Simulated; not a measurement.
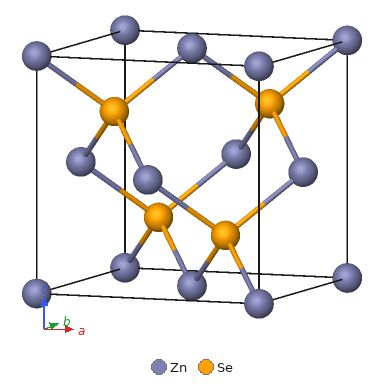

System: ZnSe, space group F-43m (No. 216). The picture shows the conventional cell.

Starting cell:
```yaml
crystal:
  lattice:
    - [0.00000, 2.86592, 2.86592]
    - [2.86592, 0.00000, 2.86592]
    - [2.86592, 2.86592, 0.00000]
  atoms:
    - { symbol: Zn, position: [0.00000, 0.00000, 0.00000] }
    - { symbol: Se, position: [0.25000, 0.25000, 0.25000] }
```

Calculation: third-order Birch-Murnaghan fit to density functional energies at scaled volumes of the given relaxed cell, shape and atoms relaxed at each volume; energies count from the fitted minimum; plane waves with PAW datasets, Γ-centred k mesh. Level: PBE, no spin polarisation.

- wave cutoff: 420 eV
- k mesh: 8×8×8
- occupations: Gaussian
- smearing width: 0.02 eV

Predict the energy above the minimum, pressure and gap on the k mesh against volume. The volume takes the values 22.127, 22.833, 23.539, 24.245, 24.952 Å³/atom.

A third-order Birch–Murnaghan fit gives V0 = 23.55 Å³/atom, B0 = 56.7 GPa and B′ = 4.5. The energy above the minimum is 17.1 meV/atom at volume 22.127 Å³/atom and 13.2 meV/atom at 24.952 Å³/atom; the lowest computed point is at volume 23.539 Å³/atom (0.0 meV/atom), and no other minimum shows among the points. The pressure falls from 4.08 GPa at volume 22.127 Å³/atom to −2.87 GPa at 24.952 Å³/atom, and changes sign near 23.55 Å³/atom. The gap on the k mesh stays open and runs from 1.402 eV at volume 22.127 Å³/atom to 0.933 eV at 24.952 Å³/atom.

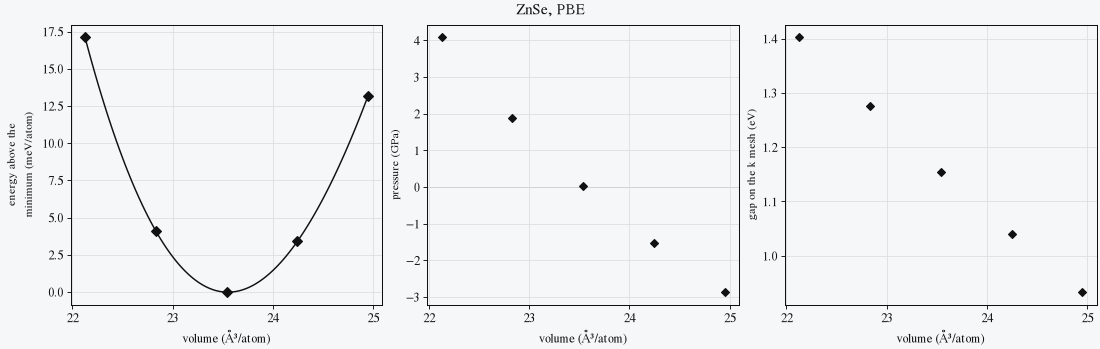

Wall-clock times with 2 atoms in the input, where recorded: PBE single point (4 runs), 2.8 to 3.1 s each on one thread; PBE cell relaxation, 6 s on 2 threads. They ran on Arm Neoverse V1. Launch command of the longest: `dft run input.yaml --threads 2 --pin off --max-ram 5120MiB --backend cpu --events-out ev --progress --plain --runs-dir out`. Each time covers all that its run computed. The hosts were shared, and the program was a development build.
